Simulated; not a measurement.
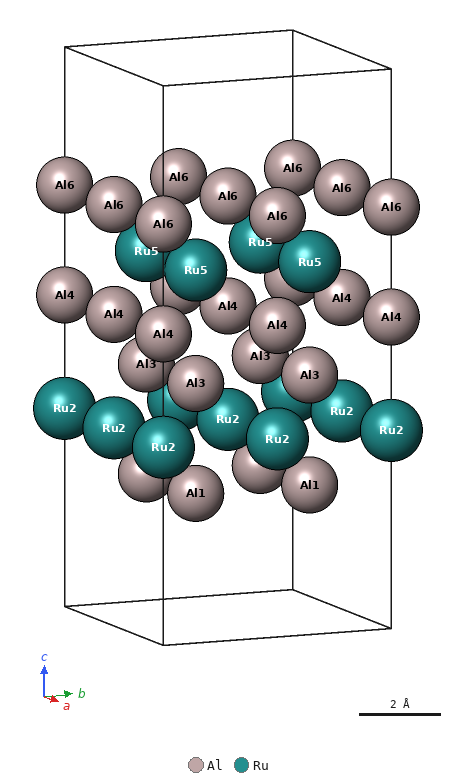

Figure 1. The input geometry of run A (spheres-only view of the 2 × 2 repeat of the cell, with the vacuum cut short, seen slightly off an axis; atoms are numbered from 1 in the order of the input).

**What a change does: single-point calculation on Al2Ru**

System: Al2Ru (slab, 6 atoms in the cell).
Method of run A: DFT PBE, scalar-relativistic, plane waves, PAW, no spin polarisation.

The structure derives from a Materials Project entry. Text and figures count atoms from 1; the logs count them from 0 in places.

**Input, run A**
```yaml
crystal:
  lattice:
    - [3.1015629184, 0.0, 0.0]
    - [0.0, 3.1015629184, 0.0]
    - [0.0, 0.0, 22.1797883451]
  atoms:
    - { symbol: Al, position: [0.5, 0.5, 0.3381456975] }
    - { symbol: Ru, position: [0.0, 0.0, 0.4067624854] }
    - { symbol: Al, position: [0.5, 0.5, 0.4636757198] }
    - { symbol: Al, position: [0.0, 0.0, 0.5363242802] }
    - { symbol: Ru, position: [0.5, 0.5, 0.5932375146] }
    - { symbol: Al, position: [0.0, 0.0, 0.6618543025] }
basis:
  ecutwfc: 420
kpoints:
  mp_grid: { grid: [11, 11, 1] }
hamiltonian:
  xc: pbe
scf:
  occupations: { method: fermi_dirac, width: 0.3 }
output:
  forces: true
  stress: true
  eigenvalues: true
efield:
  axis: 3
  dipole_correction: true
  ramp_width: 0.04
```

Launched with:
```bash
dft run input.yaml --threads 1 --pin off --max-ram 2560MiB --backend cpu --events-out ev --progress --plain --runs-dir out
```

Hardware: 1 thread of Arm Neoverse V2, 24 GiB of memory available, shared host.

**Output, shortened to warnings, some set-up lines, iterations and results (run A)**
```
Basis set: ecut = 420 eV, 4203 PW (Γ), exchange–correlation on 48×48×300 points (8 copies of the dense FFT grid, shifted against one another)
Symmetry: 8 space group operations
k-points: 21 of 121
Initial density: superposition of atomic densities (neutral atoms: chi_scale 0, normalization atom), corrected by the library's trained network
[...]
SCF iter   1: F=—  HF=-13909.598788 eV  |F-HF|=—  |Δ(HF+E_count)|=         —  Δρ=2.52e-3  dr2=2.59e-2  ethr=1.77e-3  p=0.000 e·Å  D=1.07e-13 V/Å  ΔV_dip=-0.00 eV  …
SCF iter   2: F=—  HF=-13909.602793 eV  |F-HF|=—  |Δ(HF+E_count)|=   4.00e-3  Δρ=2.84e-3  dr2=3.22e-2  ethr=5.88e-5  p=0.000 e·Å  D=1.64e-6 V/Å  ΔV_dip=-0.00 eV  …
SCF iter   3: F=—  HF=-13909.596385 eV  |F-HF|=—  |Δ(HF+E_count)|=   6.41e-3  Δρ=7.46e-4  dr2=1.37e-3  ethr=5.88e-5  p=0.000 e·Å  D=7.08e-7 V/Å  ΔV_dip=-0.00 eV  …
SCF iter   4: F=—  HF=-13909.596185 eV  |F-HF|=—  |Δ(HF+E_count)|=   2.00e-4  Δρ=1.94e-4  dr2=1.33e-4  ethr=3.11e-6  p=0.000 e·Å  D=1.19e-7 V/Å  ΔV_dip=-0.00 eV  …
SCF iter   5: F=—  HF=-13909.596187 eV  |F-HF|=—  |Δ(HF+E_count)|=   2.27e-6  Δρ=4.94e-5  dr2=1.04e-5  ethr=3.03e-7  p=-0.000 e·Å  D=-1.49e-7 V/Å  ΔV_dip=0.00 eV  …
SCF iter   6: F=—  HF=-13909.596107 eV  |F-HF|=—  |Δ(HF+E_count)|=   7.96e-5  Δρ=1.97e-5  dr2=1.40e-6  ethr=2.37e-8  p=-0.000 e·Å  D=-6.66e-8 V/Å  ΔV_dip=0.00 eV  …
SCF iter   7: F=—  HF=-13909.596107 eV  |F-HF|=—  |Δ(HF+E_count)|=   1.41e-7  Δρ=6.05e-6  dr2=1.40e-7  ethr=3.19e-9  p=-0.000 e·Å  D=-3.27e-8 V/Å  ΔV_dip=0.00 eV  …
SCF iter   8: F=-13909.596107 eV  HF=-13909.596107 eV  |F-HF|=9.28e-9  |Δ(HF+E_count)|=   1.08e-8  Δρ=1.57e-6  dr2=1.93e-8  ethr=2.27e-10  p=-0.000 e·Å  D=-5.70e-9 V/Å  …
SCF 1 converged in 8 iterations: F = -13909.596107 eV  dr2 = 1.93e-8
SCF converged after 8 iterations
Free energy (F): -13909.596107 eV
Harris-Foulkes:  -13909.596107 eV  (|F-HF|=9.28e-9)
Internal energy: -13908.788167 eV  (E = F + TS)
E sigma→0 (E₀):  -13909.192137 eV
Entropy (-TS):   -0.807940 eV (-134.657 meV/atom)
Fermi energy:    3.272267 eV
Dipole field:    D = -0.000000 V/Å  (p = -0.000000 e·Å, saw-weighted, corrected)
Work function:   Φ+ = 3.7786 eV   Φ− = 3.7786 eV
Levels:          The Fermi level and band energies are counted from a zero that moves with the ramp; work functions are not
--- Per-component energies (eV) ---
  E_band       = -754.025446
  E_kinetic    = 1126.237797
  E_local      = -32226.051580  (includes V_loc(G=0)·N_el)
  E_nonlocal   = 729.372061
  E_hartree    = 15335.923627
  E_xc         = -540.491042
  E_vxc        = -594.765146  (∫ρ·V_xc dr)
  E_paw        = -8792.720513  (= ΣΔE_a)
  E_vpaw       = -460.641729  (= ΣTr[D̂ρ^β])
  E_aug_tail   = -0.000357  (compensation charges beyond the density's cutoff)
  E_efield     = 0.000000  (sawtooth field / dipole correction)
  E_vefield    = 0.000000  (∫n·V_field dr)
  E_ewald      = 10458.941840
  E_smearing   = -0.807940  (= −TS)
  E_closure    = 0.000000  (closes the sum)
  Σ components = -13909.596107   (vs F -13909.596107, Δ=0.00e0)
--- Forces (eV/Å), atoms counted from 1 ---
  atom   1  Al     0.00000000     0.00000000     0.69019183
  atom   2  Ru    -0.00000000    -0.00000000    -0.86812278
  atom   3  Al     0.00000000     0.00000000     0.21893454
  atom   4  Al    -0.00000000     0.00000000    -0.21893442
  atom   5  Ru     0.00000000     0.00000000     0.86812304
  atom   6  Al    -0.00000000    -0.00000000    -0.69019191
  max |Σ_I F_I| component: 2.94e-7 eV/Å
--- Stress (GPa, compression-positive) ---
       -1.270540      -0.000000       0.000000
       -0.000000      -1.270540      -0.000000
        0.000000      -0.000000      -1.289825
  P = ⅓ Tr σ = -1.2770 GPa (-12.770 kbar)
```

For run B the input was changed thus:
```diff
-  occupations: { method: fermi_dirac, width: 0.3 }
+  occupations: { method: fermi_dirac, width: 0.025 }
```

What does this change do to the results?

The energy of run B (smearing taken to zero) is 1.8 meV per atom lower, which measures how much it depends on this numerical setting. The largest force goes from 0.868 to 0.921 eV/Å. The work function goes from 3.78 to 3.41 eV. The free energy holds the term −TS of the smearing, so it falls as the width grows. The SCF takes 10 iterations against 8.

**Output, shortened to warnings, some set-up lines, iterations and results (run B)**
```
Basis set: ecut = 420 eV, 4203 PW (Γ), exchange–correlation on 48×48×300 points (8 copies of the dense FFT grid, shifted against one another)
Symmetry: 8 space group operations
k-points: 21 of 121
Initial density: superposition of atomic densities (neutral atoms: chi_scale 0, normalization atom), corrected by the library's trained network
[...]
SCF iter   1: F=—  HF=-13909.216057 eV  |F-HF|=—  |Δ(HF+E_count)|=         —  Δρ=3.51e-3  dr2=7.59e-2  ethr=1.77e-3  p=0.000 e·Å  D=1.07e-13 V/Å  ΔV_dip=-0.00 eV  …
SCF iter   2: F=—  HF=-13909.254165 eV  |F-HF|=—  |Δ(HF+E_count)|=   3.81e-2  Δρ=4.30e-3  dr2=4.99e-1  ethr=1.72e-4  p=0.000 e·Å  D=1.52e-6 V/Å  ΔV_dip=-0.00 eV  …
SCF iter   3: F=—  HF=-13909.209011 eV  |F-HF|=—  |Δ(HF+E_count)|=   4.52e-2  Δρ=1.48e-3  dr2=9.84e-3  ethr=1.72e-4  p=0.000 e·Å  D=2.29e-6 V/Å  ΔV_dip=-0.00 eV  …
SCF iter   4: F=—  HF=-13909.207513 eV  |F-HF|=—  |Δ(HF+E_count)|=   1.50e-3  Δρ=7.56e-4  dr2=2.29e-3  ethr=2.24e-5  p=0.000 e·Å  D=1.39e-6 V/Å  ΔV_dip=-0.00 eV  …
SCF iter   5: F=—  HF=-13909.207238 eV  |F-HF|=—  |Δ(HF+E_count)|=   2.75e-4  Δρ=1.76e-4  dr2=2.36e-4  ethr=5.20e-6  p=-0.000 e·Å  D=-4.10e-7 V/Å  ΔV_dip=0.00 eV  …
SCF iter   6: F=—  HF=-13909.207246 eV  |F-HF|=—  |Δ(HF+E_count)|=   8.11e-6  Δρ=1.14e-4  dr2=3.84e-5  ethr=5.37e-7  p=-0.000 e·Å  D=-9.33e-7 V/Å  ΔV_dip=0.00 eV  …
SCF iter   7: F=—  HF=-13909.207165 eV  |F-HF|=—  |Δ(HF+E_count)|=   8.07e-5  Δρ=4.30e-5  dr2=1.73e-5  ethr=8.72e-8  p=-0.000 e·Å  D=-7.67e-7 V/Å  ΔV_dip=0.00 eV  …
SCF iter   8: F=—  HF=-13909.207165 eV  |F-HF|=—  |Δ(HF+E_count)|=   8.04e-8  Δρ=2.25e-5  dr2=5.66e-6  ethr=3.94e-8  p=-0.000 e·Å  D=-4.13e-7 V/Å  ΔV_dip=0.00 eV  …
SCF iter   9: F=—  HF=-13909.207165 eV  |F-HF|=—  |Δ(HF+E_count)|=   7.26e-8  Δρ=4.39e-6  dr2=2.31e-7  ethr=1.29e-8  p=-0.000 e·Å  D=-1.14e-7 V/Å  ΔV_dip=0.00 eV  …
SCF iter  10: F=-13909.207165 eV  HF=-13909.207165 eV  |F-HF|=1.57e-8  |Δ(HF+E_count)|=   2.90e-8  Δρ=9.25e-7  dr2=1.91e-8  ethr=2.27e-10  p=-0.000 e·Å  D=-3.82e-8 V/Å  …
SCF 1 converged in 10 iterations: F = -13909.207165 eV  dr2 = 1.91e-8
SCF converged after 10 iterations
Free energy (F): -13909.207165 eV
Harris-Foulkes:  -13909.207165 eV  (|F-HF|=1.57e-8)
Internal energy: -13909.198656 eV  (E = F + TS)
E sigma→0 (E₀):  -13909.202911 eV
Entropy (-TS):   -0.008509 eV (-1.418 meV/atom)
Fermi energy:    3.527192 eV
Dipole field:    D = -0.000001 V/Å  (p = -0.000001 e·Å, saw-weighted, corrected)
Work function:   Φ+ = 3.4105 eV   Φ− = 3.4105 eV
Levels:          The Fermi level and band energies are counted from a zero that moves with the ramp; work functions are not
--- Per-component energies (eV) ---
  E_band       = -749.220794
  E_kinetic    = 1125.891307
  E_local      = -32230.953360  (includes V_loc(G=0)·N_el)
  E_nonlocal   = 729.019048
  E_hartree    = 15341.078998
  E_xc         = -540.575652
  E_vxc        = -594.874350  (∫ρ·V_xc dr)
  E_paw        = -8792.600481  (= ΣΔE_a)
  E_vpaw       = -460.482262  (= ΣTr[D̂ρ^β])
  E_aug_tail   = -0.000356  (compensation charges beyond the density's cutoff)
  E_efield     = 0.000000  (sawtooth field / dipole correction)
  E_vefield    = 0.000000  (∫n·V_field dr)
  E_ewald      = 10458.941840
  E_smearing   = -0.008509  (= −TS)
  E_closure    = -0.000000  (closes the sum)
  Σ components = -13909.207165   (vs F -13909.207165, Δ=0.00e0)
--- Forces (eV/Å), atoms counted from 1 ---
  atom   1  Al     0.00000000     0.00000000     0.78850568
  atom   2  Ru    -0.00000000     0.00000000    -0.92055889
  atom   3  Al     0.00000000    -0.00000000     0.23543990
  atom   4  Al    -0.00000000    -0.00000000    -0.23544067
  atom   5  Ru     0.00000000     0.00000000     0.92056005
  atom   6  Al    -0.00000000     0.00000000    -0.78850632
  max |Σ_I F_I| component: 2.50e-7 eV/Å
--- Stress (GPa, compression-positive) ---
       -1.642352      -0.000000       0.000000
       -0.000000      -1.642352      -0.000000
        0.000000      -0.000000      -1.677104
  P = ⅓ Tr σ = -1.6539 GPa (-16.539 kbar)
```

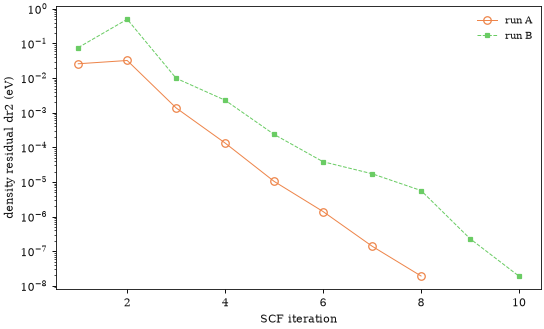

Figure 2. Convergence of the two runs: density residual dr2 against the SCF iteration. Run A takes 8 iterations in all, and run B takes 10.

**The two runs side by side**

| quantity | run A | run B |
| --- | --- | --- |
| outcome | converged | converged |
| free energy per atom (eV) | −2318.2660 | −2318.2012 |
| energy per atom, smearing taken to zero (eV) | −2318.1987 | −2318.2005 |
| gap on the mesh (eV) | 0.00 | 0.00 |
| work function (eV) | 3.78 | 3.41 |
| largest force (eV/Å) | 0.868 | 0.921 |
| SCF iterations | 8 | 10 |
| irreducible k-points | 21 | 21 |
| plane waves at Γ | 4203 | 4203 |
| wall time (shared host) | 11 s | 10 s |
